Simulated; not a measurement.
Run report: W, single-point calculation

W (Immm, 1 atom in the cell), computed with DFT, PBEsol, plane waves, PAW, no spin polarisation.

The structure derives from an entry of the Crystallography Open Database. Some settings of this run were made unusual or wrong on purpose. Figures and captions count atoms from 1; the log counts them from 0 in places.

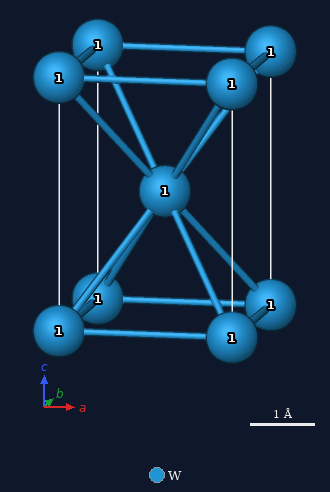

**Figure 1.** The input geometry (ball-and-stick view of the cell 2 times as large as that of the calculation, set on its symmetry axes, seen slightly off an axis; atoms are numbered from 1 in the order of the input).

### Input
```yaml
crystal:
  lattice:
    - [0.0, 1.9691, 1.9691]
    - [2.03, -0.0609, 2.03]
    - [2.03, 2.03, -0.0609]
  atoms:
    - { symbol: W, position: [0.0, 0.0, 0.0] }
basis:
  ecutwfc: 420
kpoints:
  mp_grid: { grid: [20, 20, 20] }
hamiltonian:
  xc: pbesol
scf:
  occupations: { method: gaussian, width: 0.15 }
  mixing: { algorithm: broyden, beta: 1.0, ndim: 1, preconditioner: none }
  max_iter: 100
output:
  forces: true
  eigenvalues: true
  stress: true
```

Machine: 1 thread of Arm Neoverse V2, 112 GiB of memory available, shared host.

Launch command:
```bash
dft run input.yaml --threads 1 --pin off --max-ram 2560MiB --backend cpu --events-out ev --progress --plain --runs-dir out
```

### Output
```
Engine: dft, aarch64-unknown-linux-gnu
Pseudopotentials: kind: paw
Pseudopotential: W, paw, valence charge 14, recommended cutoff 420 eV (normal), W.paw
Functional definition: PBEsol
  exchange = pbesol_x
  correlation = pbesol_c
Crystal: 1 atoms, lattice volume = 16.716 Å³
Basis set: ecut = 420 eV, 331 PW (Γ), exchange–correlation on 40×40×40 points (8 copies of the dense FFT grid, shifted against one another)
Bands: 11, of which v1, the nominal top of the filled ones, is band 7 counted from 1 (6 counted from 0)
Symmetry: 8 space group operations
Space group: Immm (ITA 71), of the structure as read, at distance tolerance 2.6e-5 Å
k-points: 1166 of 8000
Non-local potential: W, projectors of the file, l = 0: 3, l = 1: 2, l = 2: 2, l = 3: 1
PAW form: soft (Blöchl's): semilocal exchange-correlation on the pseudo side does not see the compensation charge
PAW frozen core: W, regenerated for the run's functional, and the local potential with it (the file was generated under x = pbe(κ = 0.804, μ = 0.2195149727645171), c = pbe(β = 0.06672455060314922))
PAW one-centre angular grid: W, 590 points (default); XC on 64 Gauss nodes
Initial density: superposition of atomic densities (neutral atoms: chi_scale 0, normalization atom), corrected by the library's trained network
Initial wavefunctions: pseudopotential atomic-orbital guess
Functional: x = pbesol(κ = 0.804, μ = 0.12345679012345678), c = pbesol(β = 0.046)
SCF iter   1: F=—  HF=-10256.065988 eV  |F-HF|=—  |Δ(HF+E_count)|=         —  Δρ=4.74e-3  dr2=1.32e-3  ethr=1.77e-3  ⟨swp⟩=5.0  Hψ=69617  notcnv=0
SCF iter   2: F=—  HF=-10256.065463 eV  |F-HF|=—  |Δ(HF+E_count)|=   5.25e-4  Δρ=6.82e-4  dr2=7.08e-5  ethr=9.46e-6  ⟨swp⟩=1.9  Hψ=25114  notcnv=0  κ⁻¹=1.0e0(r=1)
SCF iter   3: F=—  HF=-10256.065440 eV  |F-HF|=—  |Δ(HF+E_count)|=   2.25e-5  Δρ=2.85e-4  dr2=1.43e-5  ethr=5.06e-7  ⟨swp⟩=2.0  Hψ=19087  notcnv=0  κ⁻¹=1.0e0(r=1)
SCF iter   4: F=—  HF=-10256.065434 eV  |F-HF|=—  |Δ(HF+E_count)|=   6.40e-6  Δρ=4.57e-5  dr2=2.91e-7  ethr=1.02e-7  ⟨swp⟩=2.0  Hψ=19023  notcnv=0  κ⁻¹=1.0e0(r=1)
SCF iter   5: F=-10256.065434 eV  HF=-10256.065434 eV  |F-HF|=1.51e-8  |Δ(HF+E_count)|=   1.29e-7  Δρ=1.24e-5  dr2=2.09e-8  ethr=7.14e-10  ⟨swp⟩=6.0  Hψ=61302  notcnv=0
SCF 1 converged in 5 iterations: F = -10256.065434 eV  dr2 = 2.09e-8
  greatest PAW one-centre occupation: 1.000 electrons in one spin orbital (limit 2), on the W atom at site 0 (counted from 0), in its partial waves of l = 0
```

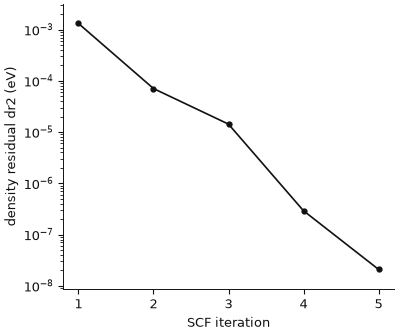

**Figure 2.** Convergence of the self-consistent field: density residual dr2 against the SCF iteration. The residual falls at every step.

```
SCF converged after 5 iterations
Stability not checked: this state was not tested for a lower state beside it, because the mixer in use, unlike msr1, does not test its closes by its own steps (another_mixer; see scf.mixing.algorithm and scf.lower_state_search)
Free energy (F): -10256.065434 eV
Harris-Foulkes:  -10256.065434 eV  (|F-HF|=1.51e-8)
Internal energy: -10256.053316 eV  (E = F + TS)
E sigma→0 (E₀):  -10256.059375 eV
Entropy (-TS):   -0.012118 eV (-12.118 meV/atom)
Fermi energy:    20.732518 eV
--- Per-component energies (eV) ---
  E_band       = -100.448684
  E_kinetic    = 448.093574
  E_local      = -640.438450  (includes V_loc(G=0)·N_el)
  E_nonlocal   = 3.222854
  E_hartree    = 226.505913
  E_xc         = -264.275301
  E_vxc        = -237.413352  (∫ρ·V_xc dr)
  E_paw        = -8435.905053  (= ΣΔE_a)
  E_vpaw       = -126.923326  (= ΣTr[D̂ρ^β])
  E_aug_tail   = -0.000060  (compensation charges beyond the density's cutoff)
  E_ewald      = -1593.478585
  E_core_change = 0.221792  (= ΣΔE_core)
  E_smearing   = -0.012118  (= −TS)
  E_closure    = 0.000000  (closes the sum)
  Σ components = -10256.065434   (vs F -10256.065434, Δ=0.00e0)
--- Forces (eV/Å), atoms counted from 1 ---
  atom   1  W     -0.00000000    -0.00000000     0.00000000
  max |Σ_I F_I| component: 4.01e-32 eV/Å
--- Stress (GPa, compression-positive) ---
      -10.637672       0.000000      -0.000000
        0.000000     -12.490234      -4.416955
       -0.000000      -4.416955     -12.490234
  P = ⅓ Tr σ = -11.8727 GPa (-118.727 kbar)
--- Band table (eV; the first three rows and the last of 1166) ---
  k-point 0: bands = ["-52.9416", "-16.6916", "-16.6305", "-16.5337", "11.7757", "19.6061", "20.0257", "20.6686", "23.2036", "23.2043", "33.4425"]
  k-point 1: bands = ["-52.9395", "-16.7105", "-16.6406", "-16.5372", "11.8789", "19.5800", "20.0194", "20.7157", "23.1648", "23.1742", "33.6415"]
  k-point 2: bands = ["-52.9333", "-16.7782", "-16.6568", "-16.5475", "12.1800", "19.4617", "20.0497", "20.8402", "23.0744", "23.1086", "34.2013"]
  k-point 1165: bands = ["-52.8060", "-17.4271", "-17.2571", "-17.0303", "17.0102", "18.4359", "18.9557", "21.9197", "26.1914", "30.8031", "31.1158"]
```

### Outcome

| quantity | value |
| --- | --- |
| outcome | converged |
| space group (tolerance 0.01 Å) | Immm (71) |
| electrons treated | 14 |
| free energy | −10256.0654 eV |
| Fermi energy | 20.733 eV |
| gap on the k-point mesh | none (metallic) |
| pressure | −11.87 GPa |
| largest force (length of the vector) | under 0.001 eV/Å |
| wall time | 8.5 s |
| peak memory | 0.47 GiB |

### Notes

A setting was made wrong on purpose: mixing far too strong (`scf.mixing`). It hardly changed the energy here: the run converged to that of the sound run within 1 meV per atom.
